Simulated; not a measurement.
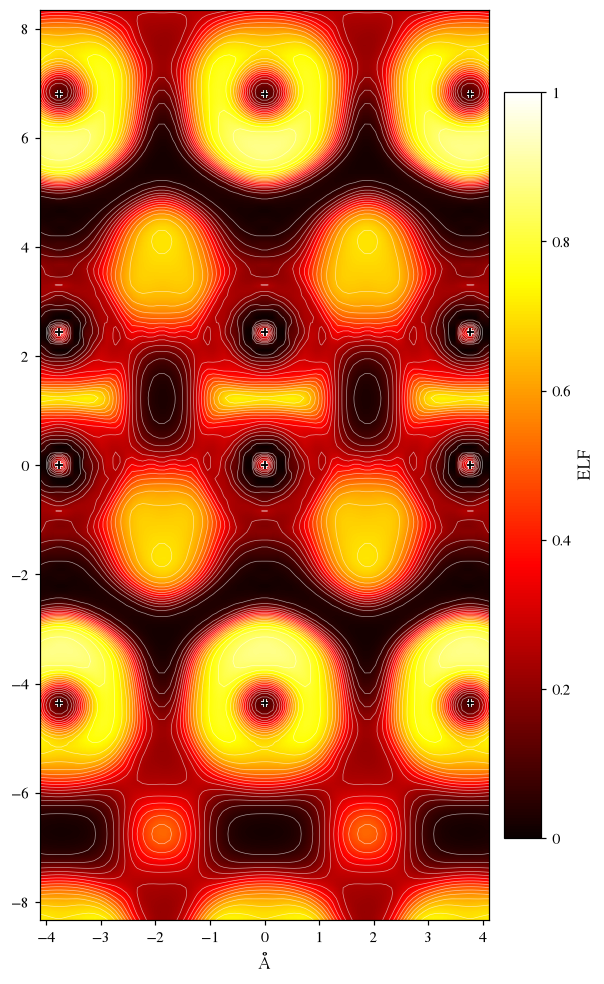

The ELF on a plane through atoms (crosses mark nuclei in the plane).

Computed with DFT PBE+D3(BJ), scalar-relativistic, plane waves, PAW.

Candidates:
A. Ru, a = 2.70 Å, b = 2.70 Å, c = 4.27 Å, α = 90.00°, β = 90.00°, γ = 120.00°. Space group P6₃/mmc; computed without spin polarisation.
B. Cu₂₀S (slab), a = 5.04 Å, b = 5.04 Å, c = 26.13 Å, α = 90.00°, β = 90.00°, γ = 90.00°. Computed without spin polarisation.
C. GaSe, a = 3.77 Å, b = 3.77 Å, c = 15.96 Å, α = 90.00°, β = 90.00°, γ = 120.00°. Space group P6₃/mmc.

> Which system is this?

Candidate C: GaSe on the (010) plane of the conventional cell, which holds Ga and Se. Ga–Ga (2.44 Å): the ELF peaks at about 0.70 between the atoms.

Timing: 3 timed runs behind this (inputs of 2 to 21 atoms) took 15 s to 5.9 min of wall time each, on 2 to 4 threads of various AMD EPYC and Intel Xeon processors. The hosts were shared, so the times are rough. The program was a development build.
